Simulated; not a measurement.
The coordinates of a crystal:

```
CELL_PARAMETERS angstrom
3.72400 0.00000 0.00000
-1.86200 3.22508 0.00000
0.00000 0.00000 5.06200
ATOMIC_POSITIONS crystal
Pt 0.00000 0.00000 0.00000
Se 0.34031 0.68062 0.25000
Se 0.66667 0.33333 0.75000
```

Give a crystallographic description of this input.

It has the composition PtSe₂. Strictly the space group is Cm (No. 8, within 0.01 Å). It is a distorted form of a primitive hexagonal structure, space group P-3m1 (No. 164) within 0.25 Å: cadmium iodide (CdI₂, 1T) type. One cell contains 1 Pt, 2 Se, 3 atoms in all. Each Pt atom is coordinated by six Se in a distorted octahedral arrangement at 2.48 to 2.53 Å. Around each Se lie three Pt in a trigonal pyramidal arrangement at 2.48 to 2.53 Å. The contacts within bonding distance build PtSe2 layers parallel to (001).

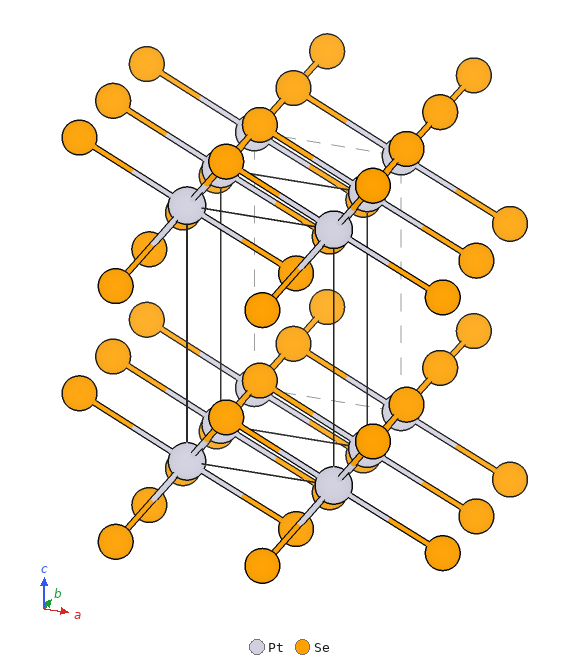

We look at a ball-and-stick model of the crystal slightly off an axis. The solid box is one unit cell, and 1×2×1 cells are shown. Atoms outside the box are added where they are bonded to one inside.

The model was built from a structure as deposited in the Crystallography Open Database. The cell was then strained or its atoms displaced on purpose. The program was used for an electronic-structure calculation on it.

The PBEsol single point behind this (3 atoms in its input) took 50 s of wall time on one thread (processor not recorded). The program was a development build.
